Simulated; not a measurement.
A structure file:

```yaml
crystal:
  lattice:
    - [4.05324, 0.00000, 0.00000]
    - [0.00000, 3.96333, 0.00000]
    - [-0.06861, 0.00000, 12.65954]
  atoms:
    - { symbol: Ba, position: [0.99112, 0.00000, 0.88333] }
    - { symbol: Ba, position: [0.99157, 0.00000, 0.24300] }
    - { symbol: Ba, position: [0.99134, 0.00000, 0.56316] }
    - { symbol: Ti, position: [0.47612, 0.50000, 0.08789] }
    - { symbol: Ti, position: [0.47590, 0.50000, 0.40806] }
    - { symbol: Ti, position: [0.47567, 0.50000, 0.72823] }
    - { symbol: O, position: [0.50975, 0.00000, 0.07713] }
    - { symbol: O, position: [0.50953, 0.00000, 0.39730] }
    - { symbol: O, position: [0.50930, 0.00000, 0.71746] }
    - { symbol: O, position: [0.01994, 0.50000, 0.07832] }
    - { symbol: O, position: [0.01972, 0.50000, 0.39849] }
    - { symbol: O, position: [0.01949, 0.50000, 0.71866] }
    - { symbol: O, position: [0.50591, 0.50000, 0.23395] }
    - { symbol: O, position: [0.50568, 0.50000, 0.55412] }
    - { symbol: O, position: [0.50546, 0.50000, 0.87429] }
```

**What would you see if this were drawn?**

The solid is BaTiO3. It belongs to space group Pm (No. 6) and has a primitive monoclinic lattice. The cell has 15 atoms, namely 3 Ba, 3 Ti, 9 O.

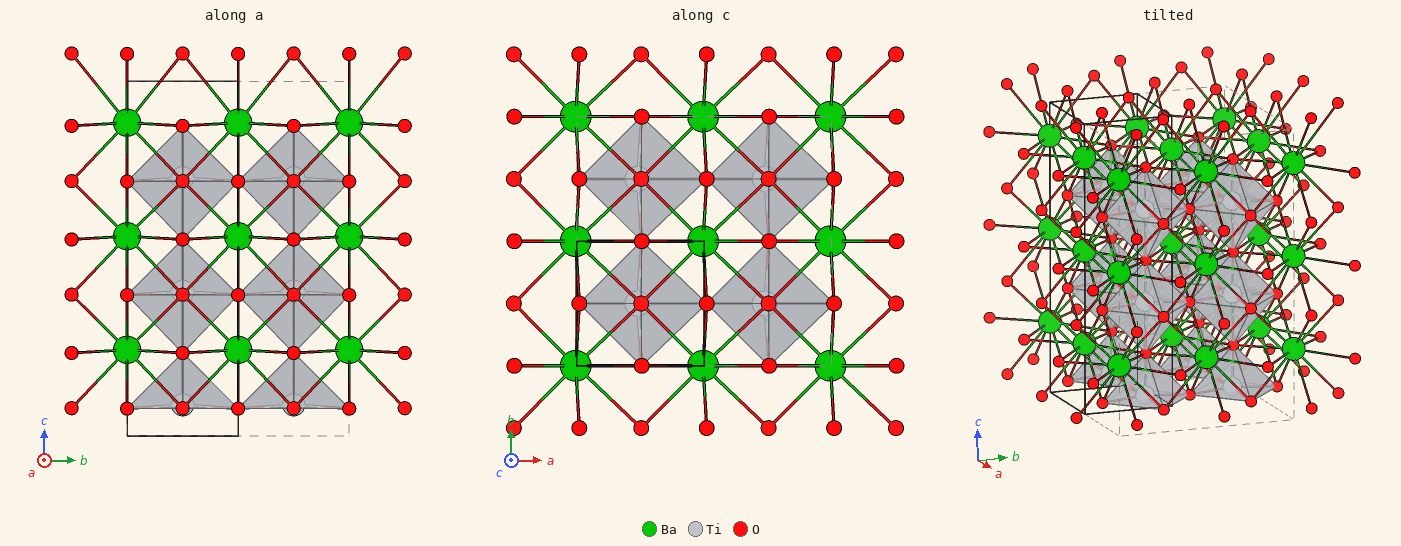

A polyhedral rendering, viewed along the a axis, along the c axis and slightly off an axis. The conventional unit cell (solid box) is repeated to 2×2×1 cells. Some atoms of the next cells are drawn as well. Colours: barium green, titanium light grey, oxygen red.

The structure was taken from a structure as deposited in the Crystallography Open Database. The cell was then strained or its atoms displaced on purpose. The program was used for an electronic-structure calculation on it.

At this level of theory the run's own cell isn't at rest (force components up to 1.0 eV/Å), so its distances can differ from those at equilibrium, the more so the softer the solid.

The r2SCAN single point behind this (15 atoms in its input) needed 44 s on 2 threads of Intel Xeon at 2.7 GHz, with a peak memory of 1.1 GiB. Launch command: `dft run input.yaml --threads 2 --pin off --max-ram 5120MiB --backend cpu --events-out ev --progress --plain --runs-dir out`. The host was shared with other jobs. The program was a development build.
